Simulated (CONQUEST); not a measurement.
## Geometry relaxation of SiC (part 2 of 2)

The same run, continued: SiC (P1, 4 atoms in the cell); Kohn-Sham DFT of a periodic cell, PBE, PseudoDojo NC PBE (CONQUEST 1.3); 5×5×4 k-mesh, fermi-dirac of 0.027 eV. The structure derives from an entry of the Crystallography Open Database. The run did not end well. It belongs to a series of runs on one base structure; here: atoms moved at random by about 0.1 A.

Geometry of the input (Å; fractional positions):
```
3.0816  0.0000  0.0000
0.0000  3.0816  0.0000
0.0000  0.0000  4.3580
Si 0.4617  0.5126  0.4975
Si 0.9617  0.0126  0.9975
C  0.0017  0.4975  0.2872
C  0.5017  0.9975  0.7872
```

### Log, continued
```
    Force Residual:              0.02221901 Ha/a0
    Maximum force:               0.01650616 Ha/a0
    Force tolerance:             0.00100000 Ha/a0
    Energy change:              -0.03408198 Ha
      single_step: initial energy is       -20.504510 Ha
      PulayMixSC: Starting Pulay mixing, A_up =  0.500 A_dn =  0.500
      PulayMixSC: Spin non-polarised calculation.
          Harris-Foulkes Energy            :       -20.501752110262480 Ha
      PulayMixSC: Pulay iteration     1 residual:              0.14111E-03
          Harris-Foulkes Energy            :       -20.501746330569283 Ha
      PulayMixSC: Pulay iteration     2 residual:              0.56755E-04
          Harris-Foulkes Energy            :       -20.501745637153974 Ha
      PulayMixSC: Pulay iteration     3 residual:              0.10110E-04
          Harris-Foulkes Energy            :       -20.501745628466516 Ha
      PulayMixSC: Pulay iteration     4 residual:              0.31881E-05
          Harris-Foulkes Energy            :       -20.501745626638392 Ha
      PulayMixSC: Pulay iteration     5 residual:              0.29774E-06
      PulayMixSC: Reached SCF tolerance of  0.29774E-06 after      5 iterations
      | Number of electrons      =        16.000018
      |* Harris-Foulkes energy   =       -20.501745626638392 Ha
      |* DFT total energy        =       -20.501745626548281 Ha
      get_E_and_F: Change in energy during last step of electronic optimisation:  0.18281E-08
      back_lm: Initial energy is       -20.504510 Ha
      PulayMixSC: Starting Pulay mixing, A_up =  0.500 A_dn =  0.500
      PulayMixSC: Spin non-polarised calculation.
          Harris-Foulkes Energy            :       -20.501727083568380 Ha
      PulayMixSC: Pulay iteration     1 residual:              0.14151E-03
          Harris-Foulkes Energy            :       -20.501721270799194 Ha
      PulayMixSC: Pulay iteration     2 residual:              0.56915E-04
          Harris-Foulkes Energy            :       -20.501720573485962 Ha
      PulayMixSC: Pulay iteration     3 residual:              0.10153E-04
          Harris-Foulkes Energy            :       -20.501720564720600 Ha
      PulayMixSC: Pulay iteration     4 residual:              0.32010E-05
          Harris-Foulkes Energy            :       -20.501720562878408 Ha
      PulayMixSC: Pulay iteration     5 residual:              0.29874E-06
      PulayMixSC: Reached SCF tolerance of  0.29874E-06 after      5 iterations
      | Number of electrons      =        16.000018
      |* Harris-Foulkes energy   =       -20.501720562878408 Ha
      |* DFT total energy        =       -20.501720562787590 Ha
      get_E_and_F: Change in energy during last step of electronic optimisation:  0.18422E-08
      PulayMixSC: Starting Pulay mixing, A_up =  0.500 A_dn =  0.500
      PulayMixSC: Spin non-polarised calculation.
          Harris-Foulkes Energy            :       -20.503976358948080 Ha
      PulayMixSC: Pulay iteration     1 residual:              0.29158E-04
          Harris-Foulkes Energy            :       -20.503976110028024 Ha
      PulayMixSC: Pulay iteration     2 residual:              0.11703E-04
          Harris-Foulkes Energy            :       -20.503976080603405 Ha
      PulayMixSC: Pulay iteration     3 residual:              0.21030E-05
          Harris-Foulkes Energy            :       -20.503976080301975 Ha
      PulayMixSC: Pulay iteration     4 residual:              0.66321E-06
      PulayMixSC: Reached SCF tolerance of  0.66321E-06 after      4 iterations
      | Number of electrons      =        16.000020
      |* Harris-Foulkes energy   =       -20.503976080301975 Ha
      |* DFT total energy        =       -20.503976080177253 Ha
      get_E_and_F: Change in energy during last step of electronic optimisation:  0.30143E-09
      PulayMixSC: Starting Pulay mixing, A_up =  0.500 A_dn =  0.500
      PulayMixSC: Spin non-polarised calculation.
          Harris-Foulkes Energy            :       -20.504396438854393 Ha
      PulayMixSC: Pulay iteration     1 residual:              0.63016E-05
          Harris-Foulkes Energy            :       -20.504396427367013 Ha
      PulayMixSC: Pulay iteration     2 residual:              0.25310E-05
          Harris-Foulkes Energy            :       -20.504396426040479 Ha
      PulayMixSC: Pulay iteration     3 residual:              0.44330E-06
      PulayMixSC: Reached SCF tolerance of  0.44330E-06 after      3 iterations
      | Number of electrons      =        16.000019
      |* Harris-Foulkes energy   =       -20.504396426040479 Ha
      |* DFT total energy        =       -20.504396426033672 Ha
      get_E_and_F: Change in energy during last step of electronic optimisation:  0.13265E-08
      PulayMixSC: Starting Pulay mixing, A_up =  0.500 A_dn =  0.500
      PulayMixSC: Spin non-polarised calculation.
          Harris-Foulkes Energy            :       -20.504485419155564 Ha
      PulayMixSC: Pulay iteration     1 residual:              0.13698E-05
          Harris-Foulkes Energy            :       -20.504485418644602 Ha
      PulayMixSC: Pulay iteration     2 residual:              0.55246E-06
      PulayMixSC: Reached SCF tolerance of  0.55246E-06 after      2 iterations
      | Number of electrons      =        16.000011
      |* Harris-Foulkes energy   =       -20.504485418644602 Ha
      |* DFT total energy        =       -20.504485418581780 Ha
      get_E_and_F: Change in energy during last step of electronic optimisation:  0.51096E-09
      PulayMixSC: Starting Pulay mixing, A_up =  0.500 A_dn =  0.500
      PulayMixSC: Spin non-polarised calculation.
          Harris-Foulkes Energy            :       -20.504504808186120 Ha
      PulayMixSC: Pulay iteration     1 residual:              0.31448E-06
      PulayMixSC: reached SCF residual of  0.31448E-06 after      1 iterations
      | Number of electrons      =        16.000000
      |* Harris-Foulkes energy   =       -20.504504808186120 Ha
      |* DFT total energy        =       -20.504504808149349 Ha
      get_E_and_F: Change in energy during last step of electronic optimisation: -0.19390E-04

WARNING: Electronic structure dE is similar to atom movement dE; increase tolerance     -0.000019389542      0.000005448078

      PulayMixSC: Starting Pulay mixing, A_up =  0.500 A_dn =  0.500
      PulayMixSC: Spin non-polarised calculation.
          Harris-Foulkes Energy            :       -20.504509059768907 Ha
      PulayMixSC: Pulay iteration     1 residual:              0.14597E-06
      PulayMixSC: reached SCF residual of  0.14597E-06 after      1 iterations
      | Number of electrons      =        16.000000
      |* Harris-Foulkes energy   =       -20.504509059768907 Ha
      |* DFT total energy        =       -20.504509059748585 Ha
      get_E_and_F: Change in energy during last step of electronic optimisation: -0.42516E-05

WARNING: Electronic structure dE is similar to atom movement dE; increase tolerance     -0.000004251583      0.000001196495

      PulayMixSC: Starting Pulay mixing, A_up =  0.500 A_dn =  0.500
      PulayMixSC: Spin non-polarised calculation.
          Harris-Foulkes Energy            :       -20.504509993441772 Ha
      PulayMixSC: Pulay iteration     1 residual:              0.13906E-06
      PulayMixSC: reached SCF residual of  0.13906E-06 after      1 iterations
      | Number of electrons      =        16.000000
      |* Harris-Foulkes energy   =       -20.504509993441772 Ha
      |* DFT total energy        =       -20.504509993418182 Ha
      get_E_and_F: Change in energy during last step of electronic optimisation: -0.93367E-06

WARNING: Electronic structure dE is similar to atom movement dE; increase tolerance     -0.000000933673      0.000000262822

      PulayMixSC: Starting Pulay mixing, A_up =  0.500 A_dn =  0.500
      PulayMixSC: Spin non-polarised calculation.
          Harris-Foulkes Energy            :       -20.504510198534906 Ha
      PulayMixSC: Pulay iteration     1 residual:              0.14011E-06
      PulayMixSC: reached SCF residual of  0.14011E-06 after      1 iterations
      | Number of electrons      =        16.000000
      |* Harris-Foulkes energy   =       -20.504510198534906 Ha
      |* DFT total energy        =       -20.504510198510207 Ha
      get_E_and_F: Change in energy during last step of electronic optimisation: -0.20509E-06

WARNING: Electronic structure dE is similar to atom movement dE; increase tolerance     -0.000000205093      0.000000057729

      PulayMixSC: Starting Pulay mixing, A_up =  0.500 A_dn =  0.500
      PulayMixSC: Spin non-polarised calculation.
          Harris-Foulkes Energy            :       -20.504510243593852 Ha
      PulayMixSC: Pulay iteration     1 residual:              0.14047E-06
      PulayMixSC: reached SCF residual of  0.14047E-06 after      1 iterations
      | Number of electrons      =        16.000000
      |* Harris-Foulkes energy   =       -20.504510243593852 Ha
      |* DFT total energy        =       -20.504510243568951 Ha
      get_E_and_F: Change in energy during last step of electronic optimisation: -0.45059E-07

WARNING: Electronic structure dE is similar to atom movement dE; increase tolerance     -0.000000045059      0.000000012670

      PulayMixSC: Starting Pulay mixing, A_up =  0.500 A_dn =  0.500
      PulayMixSC: Spin non-polarised calculation.
          Harris-Foulkes Energy            :       -20.504510253493432 Ha
      PulayMixSC: Pulay iteration     1 residual:              0.14055E-06
      PulayMixSC: reached SCF residual of  0.14055E-06 after      1 iterations
      | Number of electrons      =        16.000000
      |* Harris-Foulkes energy   =       -20.504510253493432 Ha
      |* DFT total energy        =       -20.504510253468503 Ha
      get_E_and_F: Change in energy during last step of electronic optimisation: -0.98996E-08

WARNING: Electronic structure dE is similar to atom movement dE; increase tolerance     -0.000000009900      0.000000002770

      PulayMixSC: Starting Pulay mixing, A_up =  0.500 A_dn =  0.500
      PulayMixSC: Spin non-polarised calculation.
          Harris-Foulkes Energy            :       -20.504510255668411 Ha
      PulayMixSC: Pulay iteration     1 residual:              0.14057E-06
      PulayMixSC: reached SCF residual of  0.14057E-06 after      1 iterations
      | Number of electrons      =        16.000000
      |* Harris-Foulkes energy   =       -20.504510255668411 Ha
      |* DFT total energy        =       -20.504510255643439 Ha
      get_E_and_F: Change in energy during last step of electronic optimisation: -0.21750E-08

WARNING: Electronic structure dE is similar to atom movement dE; increase tolerance     -0.000000002175      0.000000000595

  Error in process    1
  Failed to reduce energy in backtrack_linemin.  Final step size:       0.000000054684

MPI_ABORT
```

### File coords.dat
```
    5.8233258888     0.0000000000     0.0000000000
    0.0000000000     5.8233258888     0.0000000000
    0.0000000000     0.0000000000     8.2354264511
4
  0.4616550000   0.5126260000   0.4975360000 1 T T T
  0.9616550000   0.0126260000   0.9975360000 1 T T T
  0.0016905000   0.4974805000   0.2872075000 2 T T T
  0.5016905000   0.9974805000   0.7872075000 2 T T T
```

### Trajectory as extended XYZ (Å, eV, eV/Å), 2 frames, from step=0 to step=1
```
4
Lattice="3.0816 0.0000 0.0000 0.0000 3.0816 0.0000 0.0000 0.0000 4.3580" Properties=species:S:1:pos:R:3:forces:R:3 step=0 energy=-557.02873
Si    1.4226    1.5797    2.1683    4.3590  -0.3677   4.0373
Si    2.9634    0.0389    4.3473    4.3590  -0.3677   4.0373
C     0.0052    1.5330    1.2516   -4.3663   0.3779  -4.0294
C     1.5460    3.0738    3.4306   -4.3663   0.3779  -4.0294
4
Lattice="3.0816 0.0000 0.0000 0.0000 3.0816 0.0000 0.0000 0.0000 4.3580" Properties=species:S:1:pos:R:3:forces:R:3 step=1 energy=-557.95615
Si    1.4675    1.5759    2.2098    0.0661   0.8076  -0.8488
Si    3.0083    0.0351    0.0308    0.0661   0.8076  -0.8488
C     3.0418    1.5369    1.2102   -0.2539  -0.8432   0.6771
C     1.5011    3.0777    3.3892   -0.2539  -0.8432   0.6771
```

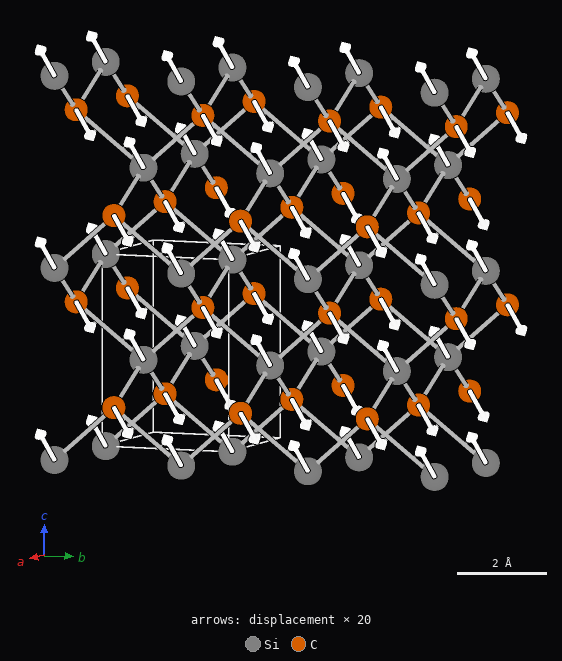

Fig. 1: The starting structure with the displacements as white arrows, magnified 20 times (ball-and-stick view of the cell of the calculation, repeated 2 × 3 × 2, seen slightly off an axis). The run failed before the relaxation converged. The energy falls by 232 meV per atom in 1 geometry step. The largest force component goes from 4.4 to 0.85 eV/Å. The largest moves, 0.061 Å, are those of Si1, Si2, C3 and C4. Largest moves by element: Si 0.061 Å, C 0.061 Å. The cell doesn't change. Among the contacts that change: Si1–C3 1.689 → 1.809 Å, Si1–C4 2.032 → 1.972 Å. Among the angles that change: C3–Si1–C3 118.2° → 114.0°, Si1–C3–Si1 118.2° → 114.0°, Si2–C3–Si2 101.0° → 105.1°. The space group stays P1 (No. 1). (Atoms are counted from 1 in the order of the input.)

The command was `Conquest`.
